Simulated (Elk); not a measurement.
# Run report: ZrS, density-of-states calculation

- system: ZrS (Fm-3m, 2 atoms in the cell)
- method: DFT, LDA (Perdew-Wang), all-electron APW+lo, Dirac cores, scalar-relativistic bands, no spin polarisation (Elk 11.2.3 (patched build))

The structure derives from an entry of the Crystallography Open Database.

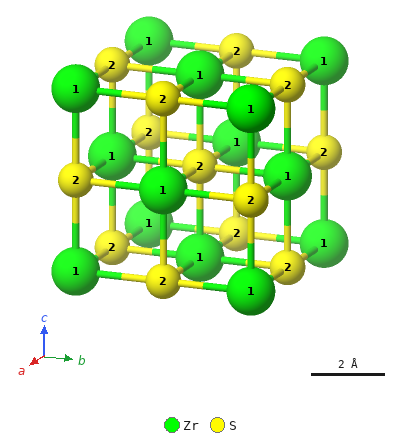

The input geometry (ball-and-stick view of the cell 4 times as large as that of the calculation, set on its symmetry axes, seen slightly off an axis; atoms are numbered from 1 in the order of the input). Near neighbours in the crystal (not all of them lie inside the picture): Zr has 6 S at 2.62 Å; S has 6 Zr at 2.62 Å.

The input (elk.in)
```
tasks
  0
  10

xctype
  3

rgkmax
  7.0

gmaxvr
  12.0

lmaxapw
  8

lmaxo
  6

lmaxi
  3

nrmtscf
  1.5

nempty
  10

epspot
  1e-06

epsengy
  1e-05

maxscl
  120

lradstp
  4

swidth
  0.001

sppath
  './'

avec
  0.00000000000 4.96053107714 4.96053107714
  4.96053107714 0.00000000000 4.96053107714
  4.96053107714 4.96053107714 0.00000000000

atoms
  2
  'Zr.in'
  1
  0.000000000000 0.000000000000 0.000000000000   0.000 0.000 0.000
  'S.in'
  1
  0.500000000000 0.500000000000 0.500000000000   0.000 0.000 0.000

ngridk
  7 7 7

wplot
  150 100 1
  -0.45 0.75
```

Machine: 1 thread of Intel Xeon @ 2.90GHz (Ice Lake), 64 GiB of memory available, shared host.

Launch command:
```bash
OMP_NUM_THREADS=1 elk
```

Standard output
```
┌─────────────────────────────────┐
│ Elk code version 11.2.3 started │
└─────────────────────────────────┘

┌──────────────────┐
│ Current task : 0 │
└──────────────────┘

┌───────────────────┐
│ Current task : 10 │
└───────────────────┘

Info(writedos):
 Total density of states written to TDOS.OUT

 Partial density of states written to PDOS_Sss_Aaaaa.OUT
 for all species and atoms

 Spin-quantisation axis :    0.000000000       0.000000000       1.000000000

 Eigenvalues of a random matrix symmetrised with the site
 symmetries in the Yₗₘ basis written to ELMIREP.OUT for all
 species and atoms. Degenerate eigenvalues correspond to
 irreducible representations of each site symmetry group

 Interstitial density of states written to IDOS.OUT

 Fermi energy is at zero in plots

 DOS units are states/Hartree/unit cell

┌──────────────────┐
│ Elk code stopped │
└──────────────────┘
```

INFO.OUT (set-up, first and last loops)
```
┌─────────────────────────┐
│ Elk code version 11.2.3 │
└─────────────────────────┘

All units are atomic (Hartree, Bohr, etc.)

┌─────────────────────────────────────────────────┐
│ Ground-state run starting from atomic densities │
└─────────────────────────────────────────────────┘

Lattice vectors :
   0.000000000       4.960531077       4.960531077
   4.960531077       0.000000000       4.960531077
   4.960531077       4.960531077       0.000000000

Reciprocal lattice vectors :
 -0.6333178050      0.6333178050      0.6333178050
  0.6333178050     -0.6333178050      0.6333178050
  0.6333178050      0.6333178050     -0.6333178050

Unit cell volume      :    244.1262725
Brillouin zone volume :    1.016073407

Muffin-tin inner radius fraction :   0.1000000000E-01

Nuclei treated as point charges

Species : 1 (Zr)
 parameters loaded from : Zr.in
 name : zirconium
 nuclear charge    :   -40.00000000
 electronic charge :    40.00000000
 atomic mass :    166291.1793
 muffin-tin radius :    2.550000000
 number of radial points in muffin-tin :    897
 inner part over the whole radius :   0.9470896904E-02
 number on inner part of muffin-tin    :    641
 approximate nuclear radius :   0.8202877663E-04
 number of mesh points to nuclear radius :    329
 atomic positions (lattice), magnetic fields (Cartesian) :
  1 :   0.00000000  0.00000000  0.00000000    0.00000000  0.00000000  0.00000000

Species : 2 (S)
 parameters loaded from : S.in
 name : sulphur
 nuclear charge    :   -16.00000000
 electronic charge :    16.00000000
 atomic mass :    58450.91931
 muffin-tin radius :    2.150000000
 number of radial points in muffin-tin :    597
 inner part over the whole radius :   0.9752664980E-02
 number on inner part of muffin-tin    :    421
 approximate nuclear radius :   0.6195814986E-04
 number of mesh points to nuclear radius :    200
 atomic positions (lattice), magnetic fields (Cartesian) :
  1 :   0.50000000  0.50000000  0.50000000    0.00000000  0.00000000  0.00000000

Total number of atoms per unit cell :    2
Total muffin-tin volume :    111.0856690
 ratio of muffin-tin to unit cell volume :   0.4550336508

Spin treatment :
 spin-unpolarised

Number of Bravais lattice symmetries :   48
Number of crystal symmetries         :   48
Crystal has inversion symmetry
Real symmetric eigensolver will be used

k-point grid :      7     7     7
k-point offset :    0.000000000       0.000000000       0.000000000
k-point set is reduced with full crystal symmetry group
Total number of k-points :       20

Muffin-tin radius times maximum |G+k| :    7.000000000
 using average radius
Maximum |G+k| for APW functions       :    2.978723404
Maximum (1/2)|G+k|²                   :    4.436396560
Maximum |G| for potential and density :    12.00000000
Constant for pseudocharge density :    8
 order of it for each species :   15  15
 order of it for pair densities of each species (exact exchange by exxq0 0: 15) :   12   7
Radial integration step length :    4

G-vector grid sizes :     27    27    27
Number of G-vectors :     7119

Maximum angular momentum used for
 APW functions            :    8
 outer part of muffin-tin :    6
 inner part of muffin-tin :    3

Total nuclear charge    :   -56.00000000
Total core charge       :    38.00000000
Total valence charge    :    18.00000000
Total excess charge     :    0.000000000
Total electronic charge :    56.00000000

Effective Wigner radius, rₛ :    1.013396254

Number of empty states         :     20
Total number of valence states :     30
Total number of core states    :     38

Third-order local-orbitals added for an l without core states : T
Total number of local-orbitals :     28

Exchange-correlation functional :      3     0     0
 Perdew-Wang/Ceperley-Alder, Phys. Rev. B 45, 13244 (1992)
 gradient requirement :    0
 local density approximation (LDA)

Smearing type :    3
 Fermi-Dirac
Smearing width :   0.1000000000E-02
Effective electronic temperature (K) :    315.7750248

Mixing type :    3
 Broyden mixing, J. Phys. A: Math. Gen. 17, L317 (1984)

Kohn-Sham potential initialised from atomic data

┌──────────────────────────────┐
│ Self-consistent loop started │
└──────────────────────────────┘

┌─────────────────┐
│ Loop number : 1 │
└─────────────────┘

Energies :
 Fermi                       :     0.26283089086307
 sum of occupied eigenvalues :     -2354.3853579593
 electron kinetic            :      4111.4953118811
 core electron kinetic       :      4029.7529401436
 Coulomb                     :     -7970.5649477008
 Coulomb potential           :     -6284.0781930192
 nuclear-nuclear             :     -499.15835371674
 electron-nuclear            :     -8669.8524033003
 Hartree                     :      1198.4458093162
 Madelung                    :     -4828.5258511912
 xc potential                :     -181.80247682116
 exchange                    :     -129.89826151391
 correlation                 :     -4.9411202060556
 electron entropic           :    -0.10916573794369E-03
 total energy                :     -3993.9091267053

Charges :
 core                        :    38.00000000
 valence                     :    18.00000000
 interstitial                :    3.584489623
 muffin-tins (core leakage)
  species : 1 (Zr)
   atom 1                    :    37.70508371     (  0.3175665324E-05)
  species : 2 (S)
   atom 1                    :    14.71042666     (  0.1018780560E-03)
 total in muffin-tins        :    52.41551038
 total calculated charge     :    55.99991205
 total charge                :    56.00000000
 error                       :   0.8795116140E-04

┌─────────────────┐
│ Loop number : 2 │
└─────────────────┘

Energies :
 Fermi                       :     0.26385534551339
 sum of occupied eigenvalues :     -2354.3530222368
 electron kinetic            :      4111.3524858938
 core electron kinetic       :      4029.6477812967
 Coulomb                     :     -7970.5902353503
 Coulomb potential           :     -6284.0519501256
 nuclear-nuclear             :     -499.15835371674
 electron-nuclear            :     -8669.9302718646
 Hartree                     :      1198.4983902310
 Madelung                    :     -4828.5642602875
 xc potential                :     -181.65355800502
 exchange                    :     -129.89927998843
 correlation                 :     -4.9411378637526
 electron entropic           :    -0.11188430591175E-03
 total energy                :     -3994.0782791931

Charges :
 core                        :    38.00000000
 valence                     :    18.00000000
 interstitial                :    3.584664167
 muffin-tins (core leakage)
  species : 1 (Zr)
   atom 1                    :    37.70932853     (  0.3171300690E-05)
  species : 2 (S)
   atom 1                    :    14.70600731     (  0.1019008966E-03)
 total in muffin-tins        :    52.41533583
 total calculated charge     :    55.99991225
 total charge                :    56.00000000
 error                       :   0.8774526162E-04

RMS change in Kohn-Sham potential (target) :   0.9685446103E-01 (  0.1000000000E-05)
Absolute change in total energy (target)   :   0.1691524877     (  0.1000000000E-04)

[... loops left out ...]

┌──────────────────┐
│ Loop number : 15 │
└──────────────────┘

Energies :
 Fermi                       :     0.38613839450710
 sum of occupied eigenvalues :     -2348.5201249930
 electron kinetic            :      4113.0765620046
 core electron kinetic       :      4030.1338138537
 Coulomb                     :     -7971.6127877700
 Coulomb potential           :     -6282.9049788132
 nuclear-nuclear             :     -499.15835371674
 electron-nuclear            :     -8673.1855750610
 Hartree                     :      1200.7311410077
 Madelung                    :     -4830.1602983634
 xc potential                :     -178.69170818444
 exchange                    :     -129.94808759533
 correlation                 :     -4.9421926902407
 electron entropic           :    -0.19407281785331E-03
 total energy                :     -3993.4267001237

Charges :
 core                        :    38.00000000
 valence                     :    18.00000000
 interstitial                :    3.580632646
 muffin-tins (core leakage)
  species : 1 (Zr)
   atom 1                    :    37.89127304     (  0.2996053865E-05)
  species : 2 (S)
   atom 1                    :    14.52809431     (  0.9986850131E-04)
 total in muffin-tins        :    52.41936735
 total calculated charge     :    55.99991362
 total charge                :    56.00000000
 error                       :   0.8637862587E-04

RMS change in Kohn-Sham potential (target) :   0.1380659921E-07 (  0.1000000000E-05)
Absolute change in total energy (target)   :   0.4719659046E-05 (  0.1000000000E-04)

Convergence targets achieved

┌──────────────────┐
│ Loop number : 16 │
└──────────────────┘

Energies :
 Fermi                       :     0.38613839164514
 sum of occupied eigenvalues :     -2348.5201253405
 electron kinetic            :      4113.0765614600
 core electron kinetic       :      4030.1338133891
 Coulomb                     :     -7971.6127878703
 Coulomb potential           :     -6282.9049789977
 nuclear-nuclear             :     -499.15835371674
 electron-nuclear            :     -8673.1855750759
 Hartree                     :      1200.7311409223
 Madelung                    :     -4830.1602983714
 xc potential                :     -178.69170780280
 exchange                    :     -129.94808759100
 correlation                 :     -4.9421926900788
 electron entropic           :    -0.19407279845210E-03
 total energy                :     -3993.4267007642

Charges :
 core                        :    38.00000000
 valence                     :    18.00000000
 interstitial                :    3.580632655
 muffin-tins (core leakage)
  species : 1 (Zr)
   atom 1                    :    37.89127304     (  0.2996053347E-05)
  species : 2 (S)
   atom 1                    :    14.52809431     (  0.9986849936E-04)
 total in muffin-tins        :    52.41936735
 total calculated charge     :    55.99991362
 total charge                :    56.00000000
 error                       :   0.8637861739E-04

┌──────────────────────────────┐
│ Self-consistent loop stopped │
└──────────────────────────────┘

Wrote STATE.OUT
```

File LINENGY.OUT
```
Species : 1 (Zr), atom : 1
 APW functions :
  l = 0, energy derivative = 0 :   0.1500000000
  l = 1, energy derivative = 0 :   0.1500000000
  l = 2, energy derivative = 0 :   0.1500000000
  l = 3, energy derivative = 0 :   0.1500000000
  l = 4, energy derivative = 0 :   0.1500000000
  l = 5, energy derivative = 0 :   0.1500000000
  l = 6, energy derivative = 0 :   0.1500000000
  l = 7, energy derivative = 0 :   0.1500000000
  l = 8, energy derivative = 0 :   0.1500000000
 local-orbital functions :
  l.o. = 1, l = 0, energy derivative = 0 :   0.1500000000
  l.o. = 1, l = 0, energy derivative = 1 :   0.1500000000
  l.o. = 2, l = 1, energy derivative = 0 :   0.1500000000
  l.o. = 2, l = 1, energy derivative = 1 :   0.1500000000
  l.o. = 3, l = 2, energy derivative = 0 :   0.1500000000
  l.o. = 3, l = 2, energy derivative = 1 :   0.1500000000
  l.o. = 4, l = 0, energy derivative = 0 :   0.1500000000
  l.o. = 4, l = 0, energy derivative = 0 :   -1.445821479
  l.o. = 5, l = 1, energy derivative = 0 :   0.1500000000
  l.o. = 5, l = 1, energy derivative = 0 :  -0.6311538689

Species : 2 (S), atom : 1
 APW functions :
  l = 0, energy derivative = 0 :   0.1500000000
  l = 1, energy derivative = 0 :   0.1500000000
  l = 2, energy derivative = 0 :   0.1500000000
  l = 3, energy derivative = 0 :   0.1500000000
  l = 4, energy derivative = 0 :   0.1500000000
  l = 5, energy derivative = 0 :   0.1500000000
  l = 6, energy derivative = 0 :   0.1500000000
  l = 7, energy derivative = 0 :   0.1500000000
  l = 8, energy derivative = 0 :   0.1500000000
 local-orbital functions :
  l.o. = 1, l = 0, energy derivative = 0 :   0.1500000000
  l.o. = 1, l = 0, energy derivative = 1 :   0.1500000000
  l.o. = 2, l = 1, energy derivative = 0 :   0.1500000000
  l.o. = 2, l = 1, energy derivative = 1 :   0.1500000000
  l.o. = 3, l = 0, energy derivative = 0 :   0.1500000000
  l.o. = 3, l = 0, energy derivative = 0 :   0.7050138808E-01
  l.o. = 4, l = 2, energy derivative = 0 :   0.3000000000
  l.o. = 4, l = 2, energy derivative = 1 :   0.3000000000
  l.o. = 5, l = 2, energy derivative = 0 :   0.3000000000
  l.o. = 5, l = 2, energy derivative = 1 :   0.3000000000
  l.o. = 5, l = 2, energy derivative = 2 :   0.3000000000
```

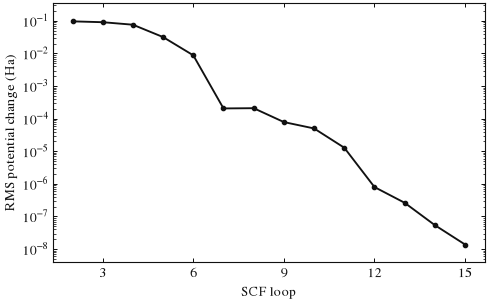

Convergence of the self-consistent field: RMS potential change against the SCF loop. The residual falls almost steadily, with no more than small rises.

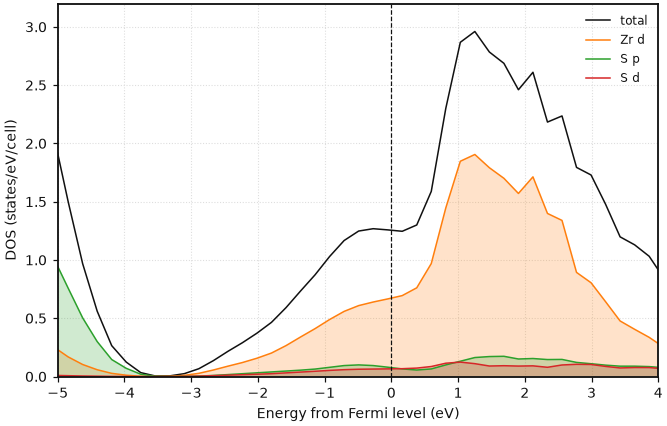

Density of states (resolved by atom and angular momentum inside the muffin-tin spheres), with energies from the Fermi level.

Results in brief

```tsv
quantity	value
outcome	converged
space group (tolerance 0.01 Å)	Fm-3m (225)
total energy	−3993.426701 hartree
Fermi energy	0.386138 hartree
wall time	12 s
peak memory	0.05 GiB
```
